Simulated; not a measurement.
**Two runs on TaN**

System: TaN (P-6m2, 2 atoms in the cell).
Method of run A: DFT PBE, scalar-relativistic, plane waves, PAW, no spin polarisation.

The structure derives from an entry of the Crystallography Open Database. Text and figures count atoms from 1; the logs count them from 0 in places.

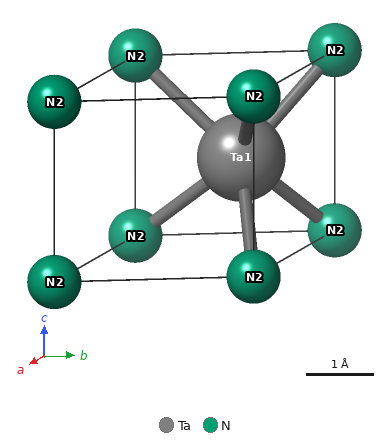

Fig. 1: The structure as given in the input (ball-and-stick view of the cell of the calculation, seen slightly off an axis; atoms are numbered from 1 in the order of the input). Near neighbours in the crystal (not all of them lie inside the picture): Ta has 6 N at 2.22 Å and 8 Ta at 2.78 to 2.99 Å; N has 6 Ta at 2.22 Å.

The input, run A:
```yaml
crystal:
  lattice:
    - [2.9945, 0.0, 0.0]
    - [-1.49725, 2.5933130716, 0.0]
    - [0.0, 0.0, 2.7819]
  atoms:
    - { symbol: Ta, position: [0.3333333333, 0.6666666667, 0.5] }
    - { symbol: "N", position: [0.0, 0.0, 0.0] }
basis:
  ecutwfc: 520.0
kpoints:
  mp_grid: { grid: [18, 18, 16] }
hamiltonian:
  xc: pbe
scf:
  occupations: { method: gaussian, width: 0.15 }
output:
  forces: true
  stress: true
  eigenvalues: true
```

Launched with:
```bash
dft run input.yaml --threads 1 --pin off --max-ram 2048MiB --backend cpu --events-out ev --progress --plain --runs-dir out
```

Hardware: 1 thread of Arm Neoverse V1, 24 GiB of memory available, shared host.

Output, shortened to warnings, some set-up lines, iterations and results (run A):
```
Basis set: ecut = 520 eV, 599 PW (Γ), exchange–correlation on 48×48×48 points (8 copies of the dense FFT grid, shifted against one another)
Symmetry: 12 space group operations
k-points: 333 of 5184 (time reversal used)
Initial density: superposition of atomic densities (neutral atoms: chi_scale 0, normalization atom), corrected by the library's trained network
[...]
SCF iter   1: F=—  HF=-10318.437808 eV  |F-HF|=—  |Δ(HF+E_count)|=         —  Δρ=8.33e-3  dr2=8.45e-3  ethr=1.77e-3  ⟨swp⟩=5.4  Hψ=21483  notcnv=0
SCF iter   2: F=—  HF=-10318.439133 eV  |F-HF|=—  |Δ(HF+E_count)|=   1.32e-3  Δρ=5.25e-3  dr2=4.29e-3  ethr=4.69e-5  ⟨swp⟩=1.9  Hψ=7823  notcnv=0
SCF iter   3: F=—  HF=-10318.439036 eV  |F-HF|=—  |Δ(HF+E_count)|=   9.65e-5  Δρ=9.49e-4  dr2=6.64e-5  ethr=2.38e-5  ⟨swp⟩=2.5  Hψ=6499  notcnv=0
SCF iter   4: F=—  HF=-10318.439030 eV  |F-HF|=—  |Δ(HF+E_count)|=   6.46e-6  Δρ=1.40e-4  dr2=4.01e-6  ethr=3.69e-7  ⟨swp⟩=2.0  Hψ=7290  notcnv=0
SCF iter   5: F=—  HF=-10318.439029 eV  |F-HF|=—  |Δ(HF+E_count)|=   1.23e-6  Δρ=3.01e-5  dr2=1.43e-7  ethr=2.23e-8  ⟨swp⟩=3.0  Hψ=7268  notcnv=0
SCF iter   6: F=-10318.439029 eV  HF=-10318.439029 eV  |F-HF|=8.29e-10  |Δ(HF+E_count)|=   1.90e-9  Δρ=3.99e-6  dr2=1.54e-9  ethr=5.56e-10  ⟨swp⟩=5.7  Hψ=18854  notcnv=0
SCF 1 converged in 6 iterations: F = -10318.439029 eV  dr2 = 1.54e-9
SCF converged after 6 iterations
Free energy (F): -10318.439029 eV
Harris-Foulkes:  -10318.439029 eV  (|F-HF|=8.29e-10)
Internal energy: -10318.438156 eV  (E = F + TS)
E sigma→0 (E₀):  -10318.438592 eV
Entropy (-TS):   -0.000872 eV (-0.436 meV/atom)
Fermi energy:    20.217291 eV
--- Per-component energies (eV) ---
  E_band       = -53.003305
  E_kinetic    = 500.133394
  E_local      = -610.918764  (includes V_loc(G=0)·N_el)
  E_nonlocal   = 59.967743
  E_hartree    = 206.661442
  E_xc         = -280.146021
  E_vxc        = -282.633224  (∫ρ·V_xc dr)
  E_paw        = -8524.394530  (= ΣΔE_a)
  E_vpaw       = -132.874825  (= ΣTr[D̂ρ^β])
  E_aug_tail   = 0.000058  (compensation charges beyond the density's cutoff)
  E_ewald      = -1669.741477
  E_smearing   = -0.000872  (= −TS)
  E_closure    = -0.000000  (closes the sum)
  Σ components = -10318.439029   (vs F -10318.439029, Δ=0.00e0)
--- Forces (eV/Å), atoms counted from 1 ---
  atom   1  Ta    -0.00000000     0.00000000     0.00000000
  atom   2  N      0.00000000     0.00000000     0.00000000
  max |Σ_I F_I| component: 6.29e-16 eV/Å
--- Stress (GPa, compression-positive) ---
       -6.294369       0.000000      -0.000000
        0.000000      -6.294369      -0.000000
       -0.000000      -0.000000      30.639754
  P = ⅓ Tr σ = 6.0170 GPa (60.170 kbar)
```

The input of run B differs as follows (lines with − go, lines with + come):
```diff
-    - [0.0, 0.0, 2.7819]
+    - [0.0, 0.0, 2.8977748891]
-    - { symbol: Ta, position: [0.3333333333, 0.6666666667, 0.5] }
-    - { symbol: "N", position: [0.0, 0.0, 0.0] }
+    - { symbol: Ta, position: [0.3333333333, 0.6666666667, 0.5], spin: 2.0 }
+    - { symbol: "N", position: [0.0, 0.0, 0.0], spin: 0.5 }
+magnetization:
+  spin_polarized: true
```

Predict how the results change.

With the same functional and potentials, run B lies 35.5 meV per atom lower. The pressure goes from 6.02 to −9.05 GPa. The volume per atom goes from 10.80 to 11.25 Å³. With spin allowed, the absolute moment of the cell comes to 0.00 μB. The SCF takes 10 iterations against 6. The plane waves at Γ go from 599 to 623. On the same kind of shared host run B took about 3.1 times as long. The two runs start from different initial densities, which also moves the count.

Output, shortened to warnings, some set-up lines, iterations and results (run B):
```
WARN: the starting moments were not kept: the SCF closed with an absolute magnetisation of 1.5e-7 μB, where they sum to 2.5 μB in size (2 sites). That is at most 0.1 of that sum. Measured as dr2_m measures the in/out step, that magnetisation stands 6.0e-15 eV from none, at or under the dr2_threshold of 1.0e-7 eV: it is no larger than a step whose dr2_m would equal this threshold. The system may …
Basis set: ecut = 520 eV, 623 PW (Γ), exchange–correlation on 48×48×48 points (8 copies of the dense FFT grid, shifted against one another)
Symmetry: 12 space group operations
k-points: 333 of 5184 (time reversal used)
Initial density: superposition of atomic densities (chi_scale 0.1, normalization cell, long waves kept (reshape's long-wave potential 0.00 eV rms))
[...]
SCF iter   1: F=—  HF=-10316.252003 eV  |F-HF|=—  |Δ(HF+E_count)|=         —  Δρ=7.81e-2 (↑7.81e-2 ↓6.76e-2)  dr2=6.94e-1  dr2_m=9.00e-1  M=0.028 μB ∫|m|=0.143 μB  β_m=0.30  …
SCF iter   2: F=—  HF=-10316.849033 eV  |F-HF|=—  |Δ(HF+E_count)|=   5.97e-1  Δρ=5.21e-2 (↑5.21e-2 ↓4.74e-2)  dr2=2.19e-1  dr2_m=4.40e-1  M=0.019 μB ∫|m|=0.109 μB  β_m=0.59  …
SCF iter   3: F=—  HF=-10318.348183 eV  |F-HF|=—  |Δ(HF+E_count)|=    1.50e0  Δρ=8.04e-3 (↑8.04e-3 ↓6.92e-3)  dr2=9.99e-3  dr2_m=7.00e-3  M=0.003 μB ∫|m|=0.027 μB  β_m=0.67  …
SCF iter   4: F=—  HF=-10318.497065 eV  |F-HF|=—  |Δ(HF+E_count)|=   1.49e-1  Δρ=2.69e-3 (↑2.69e-3 ↓1.49e-3)  dr2=4.44e-3  dr2_m=1.44e-4  M=0.000 μB ∫|m|=0.007 μB  β_m=0.83  …
SCF iter   5: F=—  HF=-10318.509959 eV  |F-HF|=—  |Δ(HF+E_count)|=   1.29e-2  Δρ=4.38e-4 (↑3.21e-4 ↓4.38e-4)  dr2=1.22e-4  dr2_m=1.25e-6  M=0.000 μB ∫|m|=0.001 μB  β_m=0.79  …
SCF iter   6: F=—  HF=-10318.509968 eV  |F-HF|=—  |Δ(HF+E_count)|=   8.59e-6  Δρ=1.12e-4 (↑4.78e-5 ↓1.12e-4)  dr2=5.67e-6  dr2_m=2.47e-7  M=0.000 μB ∫|m|=0.000 μB  β_m=0.80  …
SCF iter   7: F=—  HF=-10318.509972 eV  |F-HF|=—  |Δ(HF+E_count)|=   4.67e-6  Δρ=2.59e-5 (↑1.03e-5 ↓2.59e-5)  dr2=1.32e-7  dr2_m=5.56e-8  M=0.000 μB ∫|m|=0.000 μB  β_m=0.90  …
SCF iter   8: F=—  HF=-10318.509973 eV  |F-HF|=—  |Δ(HF+E_count)|=   2.45e-7  Δρ=3.30e-6 (↑2.27e-6 ↓3.30e-6)  dr2=8.16e-10  dr2_m=1.42e-9  M=0.000 μB ∫|m|=0.000 μB  β_m=0.94  …
SCF iter   9: F=—  HF=-10318.509973 eV  |F-HF|=—  |Δ(HF+E_count)|=  3.55e-10  Δρ=3.02e-7 (↑3.02e-7 ↓2.46e-7)  dr2=1.51e-11  dr2_m=1.18e-11  M=0.000 μB ∫|m|=0.000 μB  β_m=0.95 …
SCF iter  10: F=-10318.509973 eV  HF=-10318.509973 eV  |F-HF|=2.91e-11  |Δ(HF+E_count)|=  3.09e-11  Δρ=1.90e-7 (↑1.90e-7 ↓1.84e-7)  dr2=3.74e-11  dr2_m=5.79e-14  M=-0.000 μB …
SCF 1 converged in 10 iterations: F = -10318.509973 eV  dr2 = 3.74e-11
WARN: the starting moments were not kept: the SCF closed with an absolute magnetisation of 1.5e-7 μB, where they sum to 2.5 μB in size (2 sites). That is at most 0.1 of that sum. Measured as dr2_m measures the in/out step, that magnetisation stands 6.0e-15 eV from none, at or under the …
SCF converged after 10 iterations
Magnetization: -0.0000 μB (9.0000 up, 9.0000 down)
Absolute magnetization: 0.0000 μB (∫|ρ↑−ρ↓|, with the PAW one-centre terms)
Spin contamination: 0.0000 ħ² per cell (⟨S²⟩ above its minimum at these occupations)
Per-site moments (μB) at R_I (Å): [(1.329724986963139e-8, 0.9304856147535084), (-3.243704370201135e-8, 0.9304856147535084)]
Free energy (F): -10318.509973 eV
Harris-Foulkes:  -10318.509973 eV  (|F-HF|=2.91e-11)
Internal energy: -10318.509240 eV  (E = F + TS)
E sigma→0 (E₀):  -10318.509606 eV
Entropy (-TS):   -0.000733 eV (-0.366 meV/atom)
Fermi energy:    19.299129 eV
--- Per-component energies (eV) ---
  E_band       = -68.206458
  E_kinetic    = 496.552783
  E_local      = -633.298084  (includes V_loc(G=0)·N_el)
  E_nonlocal   = 59.276036
  E_hartree    = 211.377243
  E_xc         = -279.152508
  E_vxc        = -281.312480  (∫ρ·V_xc dr)
  E_paw        = -8523.820907  (= ΣΔE_a)
  E_vpaw       = -132.179253  (= ΣTr[D̂ρ^β])
[...]
```

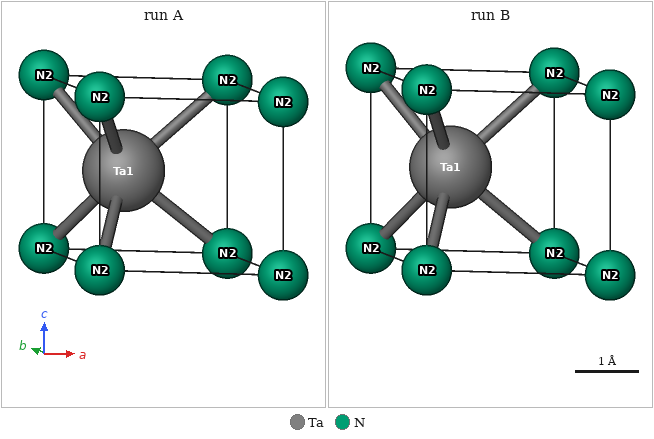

Fig. 2: The two input geometries at one scale (ball-and-stick view of the cell of the calculation, seen slightly off an axis). The atoms keep their places relative to the cell (all moves are under 0.005 Å). The volume changes by +4.2 %, with a = b stay at 2.994 Å, c 2.782 → 2.898 Å (+4.2 %). Among the contacts that change: Ta1–Ta1 2.782 → 2.898 Å, Ta1–N2 2.219 → 2.256 Å.

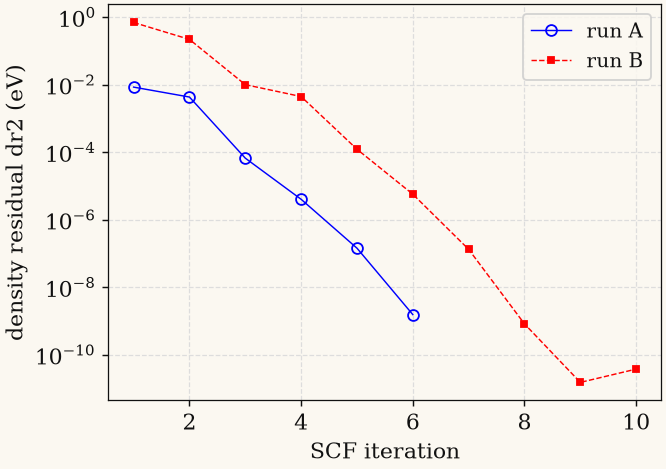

Fig. 3: Convergence of the two runs: density residual dr2 against the SCF iteration. Run A takes 6 iterations in all, and run B takes 10.

The two runs side by side:

```tsv
quantity	run A	run B
outcome	converged	converged
free energy per atom (eV)	−5159.2195	−5159.2550
energy per atom, smearing taken to zero (eV)	−5159.2193	−5159.2548
gap on the mesh (eV)	0.00	0.00
pressure (GPa)	6.02	−9.05
volume per atom (Å³)	10.80	11.25
largest force (eV/Å)	0.000	0.000
SCF iterations	6	10
irreducible k-points	333	333
plane waves at Γ	599	623
net moment of the cell (μB)	–	0.00
absolute moment of the cell (μB)	–	0.00
wall time (shared host)	10 s	32 s
```

For both runs: Spin–orbit coupling is left out, which matters for Ta. For run B: Warnings: starting moments were lost or changed.
